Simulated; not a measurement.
System: rocksalt NaF, space group Fm-3m (No. 225), 2 atoms in the primitive cell. The cell is scaled uniformly. Method: LDA, built-in PAW, no spin polarisation, no spin-orbit coupling, 8×8×8 k mesh, 420 eV cutoff.

At 12.49 Å³/atom the lowest conduction levels at the points plotted lie 5.96 eV (Γ) and 10.39 eV (L) above the valence top at Γ.

Question: How does each level move from 11.74 Å³/atom to 13.24 Å³/atom?

Answer: Γ falls by 0.63 eV and L falls by 0.72 eV. Straight lines against ln V have slopes of −5.2 eV at Γ and −6.0 eV at L. The lowest is the one at Γ, over the whole range, so among these points the gap stays direct.

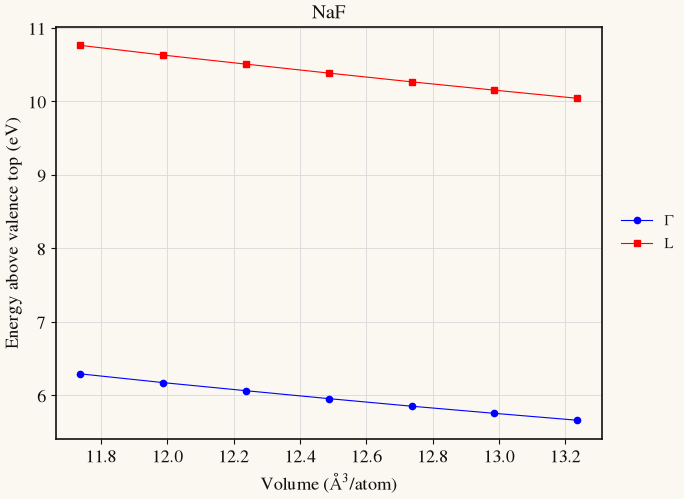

Lowest conduction level at each named k point, counted from the valence-band top at Γ.

| volume | Γ (eV) | L (eV) |
| --- | --- | --- |
| 11.74 Å³/atom | 6.29 | 10.76 |
| 11.99 Å³/atom | 6.17 | 10.63 |
| 12.24 Å³/atom | 6.07 | 10.51 |
| 12.49 Å³/atom | 5.96 | 10.39 |
| 12.74 Å³/atom | 5.85 | 10.27 |
| 12.99 Å³/atom | 5.76 | 10.15 |
| 13.24 Å³/atom | 5.66 | 10.04 |

The PAW data sets were made with another functional. LDA, GGA and most meta-GGA functionals understate gaps.

Time and hardware: 7 timed runs behind this (LDA single point; inputs of 2 atoms) took 0.86 to 1.2 s of wall time each (median 1.1 s), on one thread of Intel Xeon at 2.3 GHz. Launch command: `dft run input.yaml --threads 1 --pin off --max-ram 3584MiB --backend cpu --events-out ev --progress --plain --runs-dir out`. The hosts were shared with other jobs. The program was a development build.
